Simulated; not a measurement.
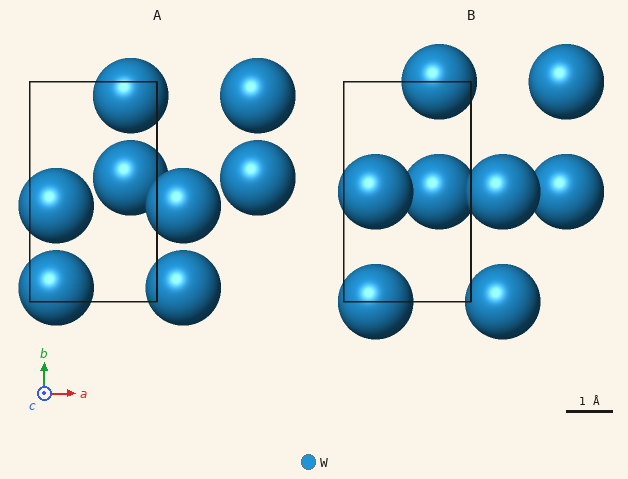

Two geometries of solid W (set up in Pbcm), drawn at one scale. One is the start of a relaxation, the other its converged end. A spheres-only model of the cell of the calculation, repeated 2 × 1 × 1 with one cell outlined, seen along the c axis.

Theory: Kohn-Sham DFT of a periodic cell, PBE, built-in PAW. Settings: plane-wave cutoff 420 eV; k-point mesh 7 × 5 × 5; occupations fermi-dirac; smearing width 0.05 eV; no spin polarisation; atoms relaxed in a fixed cell; force threshold 0.01 eV/Å; at most 40 steps.

Question: Which geometry has the lower energy?

Answer: Structure B is the relaxed one. The run lets the atoms move in a fixed cell. After 4 accepted moves (5 points after the start) the energy has fallen by 127 meV per atom. The largest force component goes from 0.018 to 0.0066 eV/Å. The line search rejected the trial step at point 4 of the run, counted from 0. The largest moves, 0.33 Å, are those of W atoms. The cell doesn't change. Near-neighbour distances that change, for instance: W–W 3.060 → 3.459 Å, W–W 3.025 → 2.835 Å, W–W 2.937 → 2.809 Å, W–W 2.695 → 2.808 Å. The space group (tolerance 0.01 Å) goes from Pbcm (No. 57) to Fmmm (No. 69).

Cost: the PBE relaxation behind this (4 atoms in its input) took 13 s of wall time on 2 threads of Arm Neoverse V1, with a peak memory of 0.37 GiB. The command was `dft run input.yaml --threads 2 --pin off --max-ram 5632MiB --backend cpu --events-out ev --progress --plain --runs-dir out`. The host was shared, and the program was a development build.
